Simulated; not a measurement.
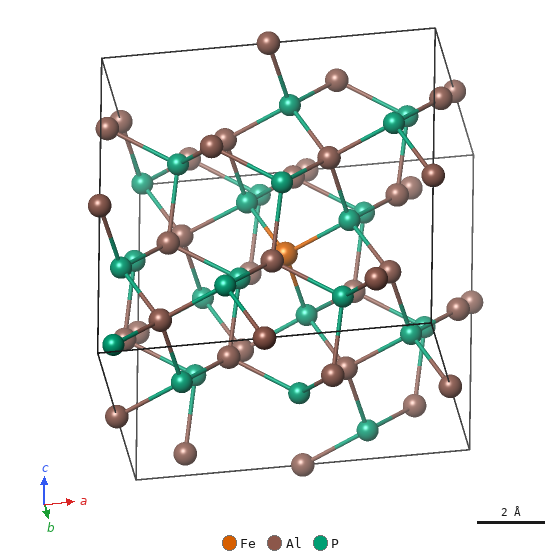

The image is a ball-and-stick drawing of a crystal, viewed from a general direction. The wireframe shows the supercell. The host is AlP, in a cell of 48 sites, and the cell is neutral.

Question: Name the defect and give its surroundings.

Answer: Iron on an aluminium site (a substitutional impurity). It is bonded to four P in a tetrahedral arrangement at about 2.3 Å.

Setup: unnamed code, DFT PBE, scalar-relativistic, plane waves, PAW; wavefunction cutoff 420 eV, the zone sampled with 2×2×2 points, Gaussian smearing of 0.01 eV, collinear spins.

Question: Does the defect carry a magnetic moment?

Answer: Yes, a net moment of 5.0 μB per cell in this solution.

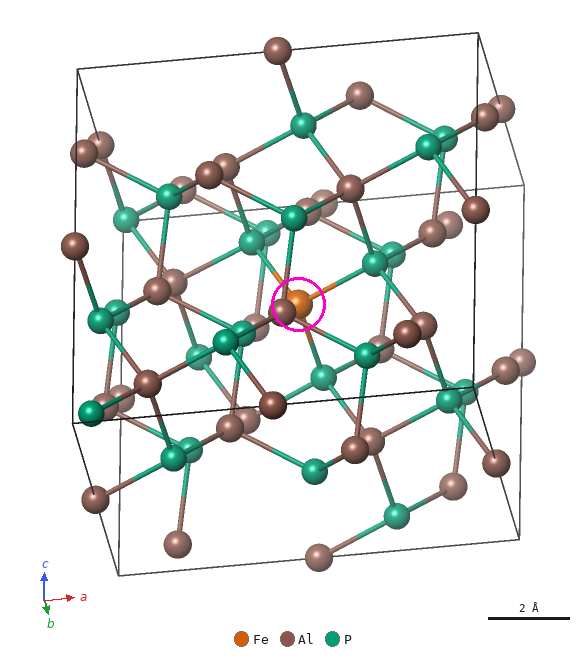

The same cell with a ring at the defect's site.

The atoms were relaxed in the host's cell with DFT PBE, scalar-relativistic, plane waves, PAW.

Run time: a run of the PBE relaxation behind this (48 atoms in its input) took 4.3 min of wall time on 4 threads of Arm Neoverse N1, with a peak memory of 3 GiB. The machine was shared, so the time is rough. The program was a development build.
